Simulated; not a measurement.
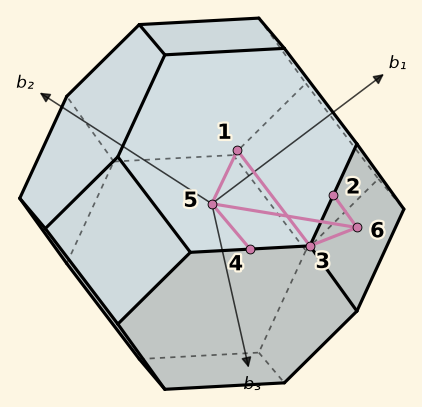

Crystal: AlAs, the geometry relaxed with DFT PBE+D3(BJ), scalar-relativistic, plane waves, PAW. The first Brillouin zone of a face-centred cubic lattice (cF; extended symbol cF2) is drawn with its special points numbered. All values are computed from the atomic coordinates in the standard setting (tolerance 0.002 Å).

a = 5.665 Å, b = 5.665 Å, c = 5.665 Å, α = 90.00°, β = 90.00°, γ = 90.00°.

Labels and path follow the convention of Hinuma et al. (2017), as computed by seekpath; the arrows show the directions of the reciprocal primitive vectors b₁, b₂, b₃, in which coordinates are given.

**Give the label and coordinates of each numbered point.**

| no. | label | coordinates |
| --- | --- | --- |
| 1 | L | (1/2, 1/2, 1/2) |
| 2 | U | (5/8, 1/4, 5/8) |
| 3 | W | (1/2, 1/4, 3/4) |
| 4 | K | (3/8, 3/8, 3/4) |
| 5 | Γ | (0, 0, 0) |
| 6 | X | (1/2, 0, 1/2) |

The PBE+D3(BJ) cell relaxation behind this (2 atoms in its input) took 9 s on one thread of Arm Neoverse V1, with a peak memory of 0.31 GiB. The host was shared, and the program was a development build.
